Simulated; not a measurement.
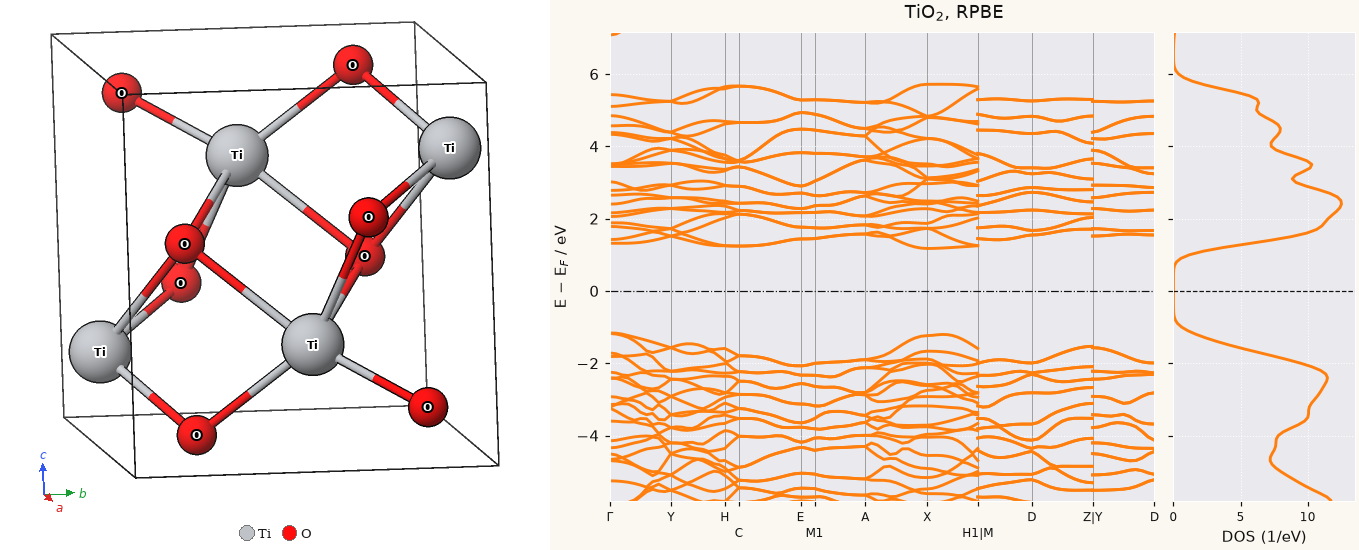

What does this figure show?

Band structure and density of states of TiO2, space group P2_1/c, 12 atoms in the cell (a = 4.81 Å, b = 4.87 Å, c = 5.04 Å, α = 90.00°, β = 99.86°, γ = 90.00°), beside the structure. Method: RPBE, built-in PAW, no spin polarisation, no spin-orbit coupling, 6×6×6 k mesh, 420 eV cutoff, Fermi-Dirac smearing of 0.05 eV. Energies are counted from the Fermi level. The DOS curve is built from the levels of the k mesh with Gaussians 0.55 eV wide, which also blur the band edges; ripples of that width can come from the mesh.

The material is gapped. The gap along this path is 2.34 eV, from the valence-band top at Γ to the conduction-band bottom at X; the smallest direct gap, between X and H1, is only slightly larger at 2.39 eV. At C the lowest conduction band lies only 0.07 eV higher. At X the top valence band lies only 0.07 eV lower. The top valence level at Γ is a single band, not degenerate (spin aside). The next level lies only 0.01 eV lower. The top valence band spans 0.9 eV and the lowest conduction band 0.5 eV. The direct gaps are 3.51 eV at E, 3.04 eV at C and 3.09 eV at Y.

The PAW data sets were made with another functional. LDA, GGA and most meta-GGA functionals understate gaps. The cell is at 10 GPa in this functional. The usual form of TiO2 is rutile or anatase. In reduced coordinates of the cell that was run, Y is (0, 0, 0.5), H is (−0.431, 0, 0.577), C is (−0.5, 0, 0.5), E is (−0.5, 0.5, 0.5), M1 is (−0.569, 0.5, 0.423), A is (−0.5, 0.5, 0), X is (−0.5, 0, 0), H1 is (−0.569, 0, 0.423), M is (−0.431, 0.5, 0.577), D is (0, 0.5, 0.5) and Z is (0, 0.5, 0).

A run of the RPBE band structure behind this (12 atoms in its input) took 19 s of wall time on 4 threads of Arm Neoverse V2, with a peak memory of 0.85 GiB. The command was `dft run input.yaml --threads 4 --pin off --max-ram 11264MiB --backend cpu --events-out ev --progress --plain --runs-dir out`. The host was shared with other jobs. The program was a development build.
